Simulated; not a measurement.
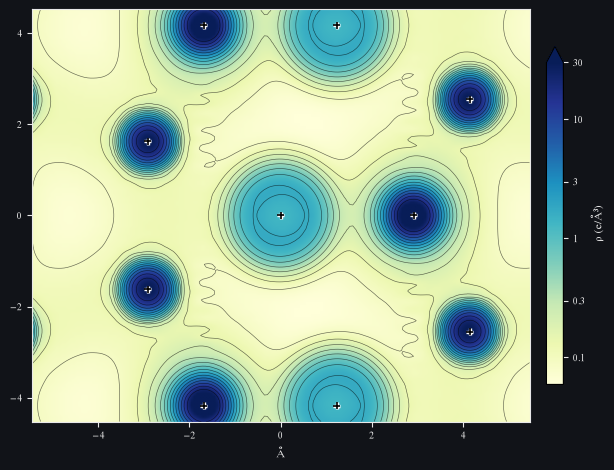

The valence electron density on a plane through atoms (crosses mark nuclei in the plane).

Theory: DFT PBE, scalar-relativistic, plane waves, PAW.

Candidates:
A. LaMg2Ni, a = 4.22 Å, b = 10.22 Å, c = 8.35 Å, α = 90.00°, β = 90.00°, γ = 90.00°. Space group Cmcm; computed without spin polarisation.
B. CaGdAlO4 (cell with a defect), a = 5.22 Å, b = 6.53 Å, c = 8.25 Å, α = 82.74°, β = 71.57°, γ = 66.44°. Spin-polarised.
C. LaCoC2, a = 5.47 Å, b = 5.47 Å, c = 7.43 Å, α = 90.00°, β = 102.15°, γ = 90.00°. Space group Cc; a cell that goes back to a database of computed crystals (as listed there, or changed since), not necessarily the ambient phase; computed without spin polarisation.

### Which candidate gave the map?

Candidate A: LaMg2Ni on the (100) plane of the conventional cell, which holds La, Mg and Ni. La–Ni (2.92 Å): ρ is about 0.23 e/Å³ halfway. La–Mg (3.34 Å): ρ is about 0.11 e/Å³ halfway, with its minimum of 0.1 e/Å³ about 2.1 Å from La.

Wall times: PBE cell relaxation (2 runs, 8 atoms), 40 to 44 s each on 8 threads of Arm Neoverse V1; PBE relaxation (21 atoms), 61 s on 8 threads of Arm Neoverse V2. Each time covers all that its run computed. The hosts were shared, and the program was a development build.
